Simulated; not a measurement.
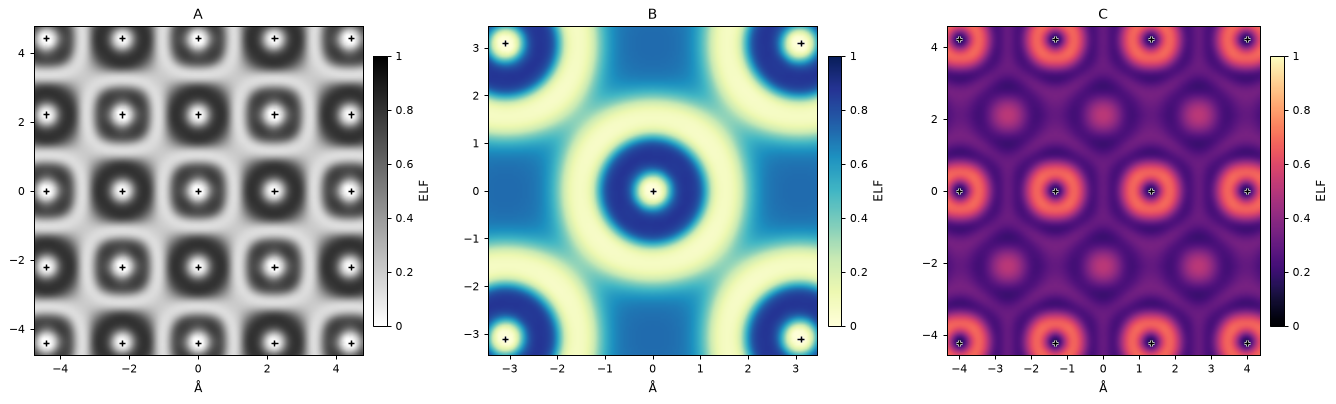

The electron localisation function of 3 systems, each on a plane through atoms (crosses mark nuclei in the plane).

Computed with Kohn-Sham DFT of a periodic cell, PBE0, built-in PAW.

System 1: Ru, the (100) plane of the conventional cell. Space group P6₃/mmc; computed pressure about 6 GPa in this cell.

```yaml
crystal:
  lattice:
    - [2.66923, 0.00000, 0.00000]
    - [-1.33462, 2.31162, 0.00000]
    - [0.00000, 0.00000, 4.22403]
  atoms:
    - { symbol: Ru, position: [0.66667, 0.33333, 0.75000] }
    - { symbol: Ru, position: [0.33333, 0.66667, 0.25000] }
```

System 2: TaN, the (001) plane of the conventional cell. Space group Fm-3m; a cell that goes back to a database of computed crystals (as listed there, or changed since), not necessarily the ambient phase; computed pressure about −9 GPa in this cell.

System 3: Sr, the (100) plane of the conventional cell. Space group Fm-3m.

Q: Which map belongs to which system?

A: Panel A is system 2, TaN: the plane holds Ta and N. Ta–N (2.21 Å): the ELF peaks at about 0.80 in the valence shell of N, 0.7 Å from its nucleus, and is about 0.15 at the midpoint: no shared electron pair shows on this line. Panel B is system 3, Sr: the plane holds Sr. Sr–Sr (4.39 Å): the ELF is about 0.35 at the midpoint; no localised pair shows between them. Panel C is system 1, Ru: the plane holds Ru. Ru–Ru (2.67 Å): the ELF is about 0.30 at the midpoint.

Run times: 3 timed runs behind this (PBE0 single point) took 11 to 12 s of wall time each, on 2 threads of AMD EPYC 7R13 (Zen 3) or Arm Neoverse V1, plus one NVIDIA H100 GPU for one of the runs. The hosts were shared with other jobs. The program was a development build.
